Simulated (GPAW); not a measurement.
System: Sn (space group Fd-3m).

Computed with GPAW 26.7.0: PAW DFT in plane waves, on a grid or in atomic orbitals, no spin polarisation; energies at scaled volumes of the given cell, shape and fractions fixed, counted from the fit's minimum, third-order Birch-Murnaghan fit. All runs: no spin polarisation.

| setting | value |
| --- | --- |
| k mesh | 6×6×6 |
| occupations | Fermi–Dirac |
| smearing width | 0.05 eV |
| wave cutoff | 600 eV |

Settings that differ: revTPSS + D3(BJ): potentials GPAW-PAW-data-sets-(gpaw-data-1.2.1); PW91 + D3(BJ): potentials PAW-data-sets-made-by gpaw-setup-for-the-functional; SCAN + D4: potentials GPAW-PAW-data-sets-(gpaw-data-1.2.1); TPSS + D3(BJ): potentials GPAW-PAW-data-sets-(gpaw-data-1.2.1); MS2: potentials GPAW-PAW-data-sets-(gpaw-data-1.2.1).

Predict the pressure against volume, with one curve for each functional. The cases: revTPSS + D3(BJ); PW91 + D3(BJ); SCAN + D4; TPSS + D3(BJ); MS2.

The fitted equilibrium volumes, smallest first, are revTPSS + D3(BJ) 33.639, TPSS + D3(BJ) 34.060, SCAN + D4 34.710, MS2 34.789, PW91 + D3(BJ) 35.768 Å³/atom. The fitted bulk moduli, smallest first, are PW91 + D3(BJ) 38.6, SCAN + D4 43.0, MS2 43.8, TPSS + D3(BJ) 44.7, revTPSS + D3(BJ) 46.6 GPa. For revTPSS + D3(BJ), the pressure falls from 3.01 GPa at volume 31.77 Å³/atom to −2.53 GPa at 35.83 Å³/atom, and changes sign near 33.64 Å³/atom. For PW91 + D3(BJ), the pressure falls from 6.07 GPa at volume 31.77 Å³/atom to −0.08 GPa at 35.83 Å³/atom.

revTPSS + D3(BJ):
```json
{"volume (Å³/atom)": "31.77", "pressure (GPa)": "3.01"}
{"volume (Å³/atom)": "32.45", "pressure (GPa)": "1.82"}
{"volume (Å³/atom)": "33.13", "pressure (GPa)": "0.73"}
{"volume (Å³/atom)": "33.80", "pressure (GPa)": "-0.24"}
{"volume (Å³/atom)": "34.48", "pressure (GPa)": "-1.10"}
{"volume (Å³/atom)": "35.16", "pressure (GPa)": "-1.86"}
{"volume (Å³/atom)": "35.83", "pressure (GPa)": "-2.53"}
```

PW91 + D3(BJ):
```json
{"volume (Å³/atom)": "31.77", "pressure (GPa)": "6.07"}
{"volume (Å³/atom)": "32.45", "pressure (GPa)": "4.74"}
{"volume (Å³/atom)": "33.13", "pressure (GPa)": "3.55"}
{"volume (Å³/atom)": "33.80", "pressure (GPa)": "2.49"}
{"volume (Å³/atom)": "34.48", "pressure (GPa)": "1.53"}
{"volume (Å³/atom)": "35.16", "pressure (GPa)": "0.68"}
{"volume (Å³/atom)": "35.83", "pressure (GPa)": "-0.08"}
```

SCAN + D4:
```json
{"volume (Å³/atom)": "31.77", "pressure (GPa)": "4.66"}
{"volume (Å³/atom)": "32.45", "pressure (GPa)": "3.37"}
{"volume (Å³/atom)": "33.13", "pressure (GPa)": "2.22"}
{"volume (Å³/atom)": "33.80", "pressure (GPa)": "1.18"}
{"volume (Å³/atom)": "34.48", "pressure (GPa)": "0.26"}
{"volume (Å³/atom)": "35.16", "pressure (GPa)": "-0.56"}
{"volume (Å³/atom)": "35.83", "pressure (GPa)": "-1.29"}
```

TPSS + D3(BJ):
```json
{"volume (Å³/atom)": "31.77", "pressure (GPa)": "3.67"}
{"volume (Å³/atom)": "32.45", "pressure (GPa)": "2.44"}
{"volume (Å³/atom)": "33.13", "pressure (GPa)": "1.32"}
{"volume (Å³/atom)": "33.80", "pressure (GPa)": "0.33"}
{"volume (Å³/atom)": "34.48", "pressure (GPa)": "-0.54"}
{"volume (Å³/atom)": "35.16", "pressure (GPa)": "-1.32"}
{"volume (Å³/atom)": "35.83", "pressure (GPa)": "-2.00"}
```

MS2:
```json
{"volume (Å³/atom)": "31.77", "pressure (GPa)": "4.77"}
{"volume (Å³/atom)": "32.45", "pressure (GPa)": "3.52"}
{"volume (Å³/atom)": "33.13", "pressure (GPa)": "2.36"}
{"volume (Å³/atom)": "33.80", "pressure (GPa)": "1.31"}
{"volume (Å³/atom)": "34.48", "pressure (GPa)": "0.37"}
{"volume (Å³/atom)": "35.16", "pressure (GPa)": "-0.48"}
{"volume (Å³/atom)": "35.83", "pressure (GPa)": "-1.23"}
```

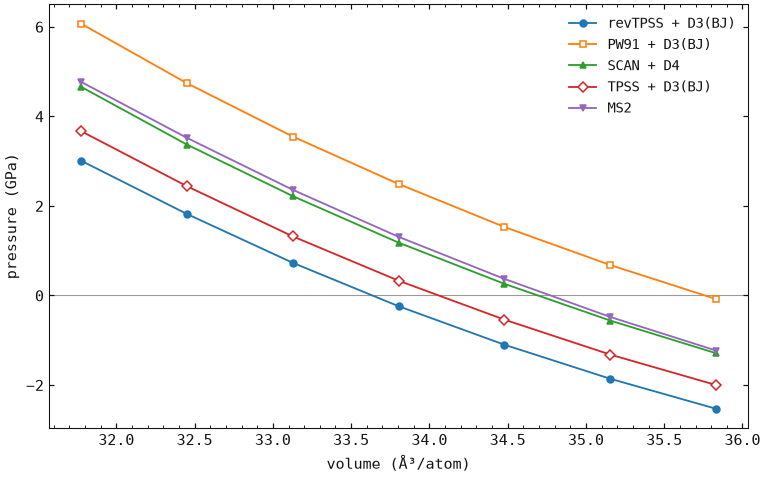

Note: the fit and the printed pressures may not fully agree, or the minimum may lie near the end of the range.

Wall times with 2 atoms in the input: PW91+D3(BJ) equation of state, 2.2 min; TPSS+D3(BJ) equation of state, 10 min; revTPSS+D3(BJ) equation of state, 11 min; MS2 equation of state, 11 min; SCAN+D4 equation of state, 12 min. They ran on one thread of Arm Neoverse V1. This isn't a like-for-like benchmark. The hosts were shared with other jobs.
